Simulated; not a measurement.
```yaml
crystal:
  lattice:
    - [5.58127, 0.00000, 0.00000]
    - [0.00000, 5.58127, 0.00000]
    - [0.00000, 0.00000, 5.58127]
  atoms:
    - { symbol: Fe, position: [0.50000, 0.50000, 0.50000] }
    - { symbol: Fe, position: [0.50000, 0.00000, 0.50000] }
    - { symbol: Fe, position: [0.50000, 0.50000, 0.00000] }
    - { symbol: Fe, position: [0.00000, 0.50000, 0.50000] }
    - { symbol: Fe, position: [0.50000, 0.00000, 0.00000] }
    - { symbol: Fe, position: [0.00000, 0.00000, 0.50000] }
    - { symbol: Fe, position: [0.00000, 0.50000, 0.00000] }
    - { symbol: Fe, position: [0.24999, 0.24999, 0.24999] }
    - { symbol: Fe, position: [0.24999, 0.75001, 0.24999] }
    - { symbol: Fe, position: [0.24999, 0.24999, 0.75001] }
    - { symbol: Fe, position: [0.75001, 0.24999, 0.24999] }
    - { symbol: Fe, position: [0.75001, 0.75001, 0.24999] }
    - { symbol: Fe, position: [0.24999, 0.75001, 0.75001] }
    - { symbol: Fe, position: [0.75001, 0.24999, 0.75001] }
    - { symbol: Fe, position: [0.75001, 0.75001, 0.75001] }
    - { symbol: Co, position: [0.00000, 0.00000, 0.00000] }
```

Space group Pm-3m; a cell that goes back to a database of computed crystals (as listed there, or changed since), not necessarily the ambient phase; spin-polarised.

The calculation used DFT PBEsol, scalar-relativistic, plane waves, PAW.

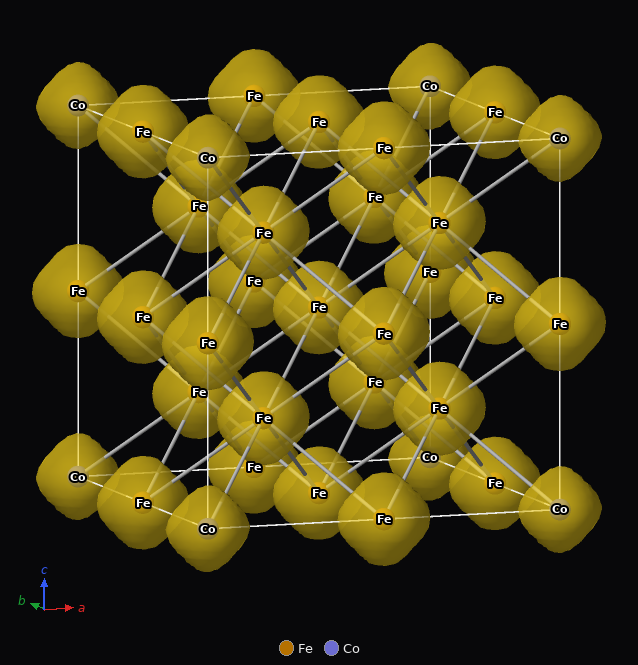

Fe15Co. Isosurfaces of the spin density at +0.5 (yellow) and −0.5 e/Å³ (cyan), seen slightly off an axis. Sticks mark near contacts.

Core electrons are frozen (PAW), and the valence fields are smoothed inside the atomic spheres.

Where is the spin, and how is it ordered?

The largest spin moments sit on Fe: +2.2 μB (×15); Co: +1.7 μB in one cell of 16 atoms: parallel moments (a ferromagnetic arrangement) in this solution. The cell of the calculation (16 atoms) carries 34.2 μB of net spin moment. Only one sign reaches the isovalue.

Timing: the PBEsol cell relaxation behind this (16 atoms in its input) took 5.2 min of wall time on 4 threads of Intel Xeon at 2.5 GHz (Skylake/Cascade Lake), with a peak memory of 1.7 GiB. The command was `dft run input.yaml --threads 4 --pin off --max-ram 10240MiB --backend cpu --events-out ev --progress --plain --runs-dir out`. The host was shared with other jobs. The program was a development build.
